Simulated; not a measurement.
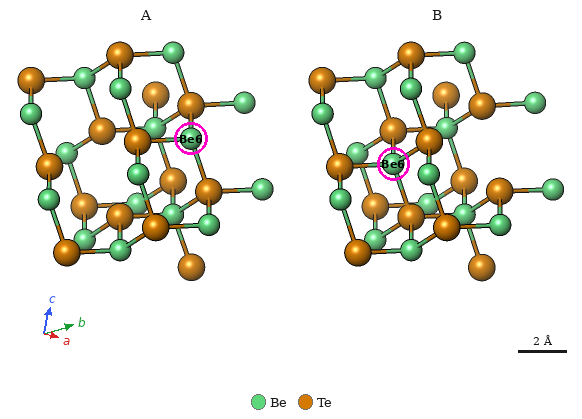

The two relaxed end points of a path for a defect cell of composition Be$_{7}$Te$_{8}$ with a Be vacancy (15 atoms in the cell). Style: ball-and-stick. Shown: the atoms within 5.6 Å of the middle of the path, slightly off an axis. The moving atom is ringed, with any periodic copies. Bonds to atoms that aren't drawn are left out.

Theory: DFT, PAW plane waves, PBE.

The input:
```yaml
crystal:
  lattice:
    - [0.0, 5.581042, 5.581042]
    - [5.581042, 0.0, 5.581042]
    - [5.581042, 5.581042, 0.0]
  atoms:
    - { symbol: Be, position: [0.00418335, -0.00073693, -0.00307748] }
    - { symbol: Te, position: [0.11988446, 0.12854741, 0.1256462] }
    - { symbol: Te, position: [0.12996178, 0.12094646, 0.62275189] }
    - { symbol: Be, position: [-0.00271167, 0.49999596, 0.00416361] }
    - { symbol: Te, position: [0.12965995, 0.62330031, 0.12699855] }
    - { symbol: Be, position: [-0.00388907, 0.49884244, 0.50269997] }
    - { symbol: Te, position: [0.12635482, 0.6287903, 0.62292757] }
    - { symbol: Be, position: [0.50473905, -0.0045608, 0.00267391] }
    - { symbol: Te, position: [0.62412456, 0.12682575, 0.12409799] }
    - { symbol: Be, position: [0.50343083, -0.00319603, 0.5017366] }
    - { symbol: Te, position: [0.62717984, 0.12273893, 0.6199485] }
    - { symbol: Be, position: [0.50374032, 0.4977531, -0.00312068] }
    - { symbol: Te, position: [0.62955095, 0.6221001, 0.12488466] }
    - { symbol: Be, position: [0.4975833, 0.50129046, 0.49957911] }
    - { symbol: Te, position: [0.62279976, 0.63131725, 0.62445734] }
kpoints:
  mp_grid: { grid: [2, 2, 2] }
magnetization:
  spin_polarized: false
scf:
  occupations: { method: cold, width: 0.15 }
hamiltonian:
  pseudopotentials: { kind: paw }
  xc: pbe
basis:
  ecutwfc: 420
neb:
  images: 5
  relax_end_points: true
  climbing: true
  f_tol: 0.1
  max_iterations: 40
  order_check: false
  final_atoms:
    - { symbol: Be, position: [0.00418335, -0.00073693, -0.00307748] }
    - { symbol: Te, position: [0.11988446, 0.12854741, 0.1256462] }
    - { symbol: Te, position: [0.12996178, 0.12094646, 0.62275189] }
    - { symbol: Be, position: [-0.00271167, 0.49999596, 0.00416361] }
    - { symbol: Te, position: [0.12965995, 0.62330031, 0.12699855] }
    - { symbol: Be, position: [-0.00176831, 0.0057155, 0.49753579] }
    - { symbol: Te, position: [0.12635482, 0.6287903, 0.62292757] }
    - { symbol: Be, position: [0.50473905, -0.0045608, 0.00267391] }
    - { symbol: Te, position: [0.62412456, 0.12682575, 0.12409799] }
    - { symbol: Be, position: [0.50343083, -0.00319603, 0.5017366] }
    - { symbol: Te, position: [0.62717984, 0.12273893, 0.6199485] }
    - { symbol: Be, position: [0.50374032, 0.4977531, -0.00312068] }
    - { symbol: Te, position: [0.62955095, 0.6221001, 0.12488466] }
    - { symbol: Be, position: [0.4975833, 0.50129046, 0.49957911] }
    - { symbol: Te, position: [0.62279976, 0.63131725, 0.62445734] }
```

Command:
```bash
dft run input.yaml --threads 4 --pin off --max-ram 8192MiB --backend cpu --events-out ev --progress --plain --runs-dir out
```

> Predict the minimum-energy path and its barrier.

The two ends have the same energy, and the highest point, image 2, lies 0.90 eV above the start. It is a vacancy jump: a nearby atom moves into the empty site and leaves its own site empty. A Be atom travels furthest, 3.94 Å from end to end, along −b, on a path that bends up to 0.75 Å away from the straight line. At the highest image its nearest neighbour (Te) is 2.46 Å away, against 2.41 Å at the start, and the surrounding atoms stand up to 0.65 Å off the mean of their end positions. The band converged in 18 iterations. The largest component of the band force went from 52 to 0.088 eV/Å. The climbing image converged on the top of the path. Its curvatures weren't checked. The force threshold of 0.1 eV/Å is loose, so the barrier is approximate.

Energies of the converged images:

```tsv
image	path (Å)	E (eV)
0	0.00	0.000
1	1.24	0.739
2	2.47	0.903
3	3.18	0.810
4	3.90	0.455
5	4.61	0.196
6	5.32	0.000
```

The geometry at the top of the path:

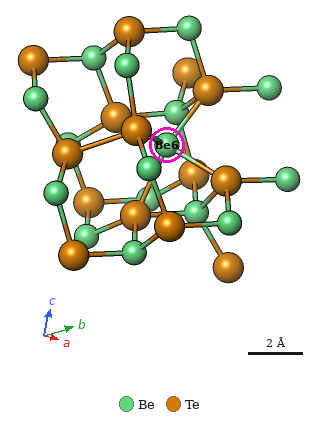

Limits of the set-up: the periodic images lie only 7.9 Å apart, so the values are limited by the cell's size.

The run behind this (15 atoms in its input) took 7.8 min (wall time) on 4 threads of Arm Neoverse V1. The host was shared, and the program was a development build.
